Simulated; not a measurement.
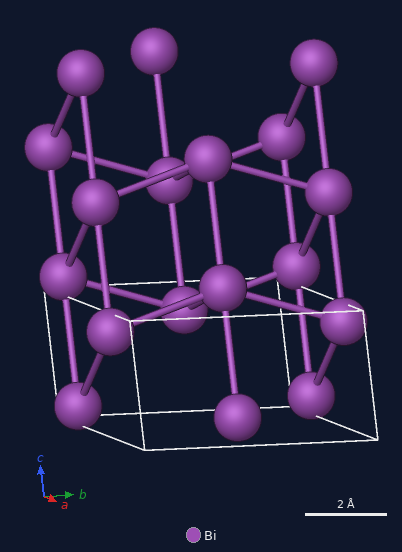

The starting point is a symmetric starting cell of Bi. A ball-and-stick model of the conventional cell (2 times the calculation's cell), repeated 1 × 1 × 3 with one cell outlined, seen slightly off an axis. Lengths and directions refer to the drawn axes.

Method: DFT PBE, scalar-relativistic, plane waves, PAW. (plane-wave cutoff 420 eV; k-point mesh 10 × 10 × 14; occupations gaussian; smearing width 0.1 eV; no spin polarisation)

The variant: All lengths are scaled by −2.7 % (volume −7.9 %), the atoms keeping their fractional coordinates. No relaxation follows. The starting cell wasn't computed here and needn't be at equilibrium, so the pressure needn't be due to the change alone.

Q: What is the effect?

A: Among the bonded contacts that change: Bi–Bi 3.314 → 3.225 Å, Bi–Bi 3.300 → 3.211 Å, Bi–Bi 3.207 → 3.120 Å, Bi–Bi 3.155 → 3.069 Å. The space group stays C2/m (No. 12). The pressure is 10.7 GPa (not all of it need come from the change, since the unchanged cell can be under pressure at this level too). The principal stresses (compression positive) are 11.2 GPa along [3 0 2], 10.6 GPa along b, 10.2 GPa along c. The largest forces, 0.048 eV/Å, act on 2 Bi atoms of the calculation's cell.

The changed structure in the same view:

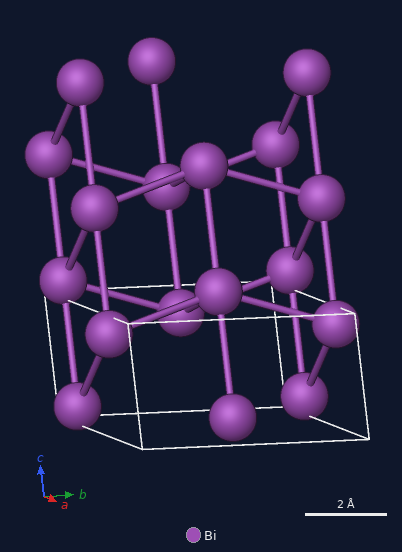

The PBE single point behind this (2 atoms in its input) took 32 s of wall time on one thread (processor not recorded). Command: `dft run input.yaml --threads 1 --pin off --max-ram 1331MiB --backend cpu --events-out ev --progress --plain --runs-dir out`. The program was a development build.
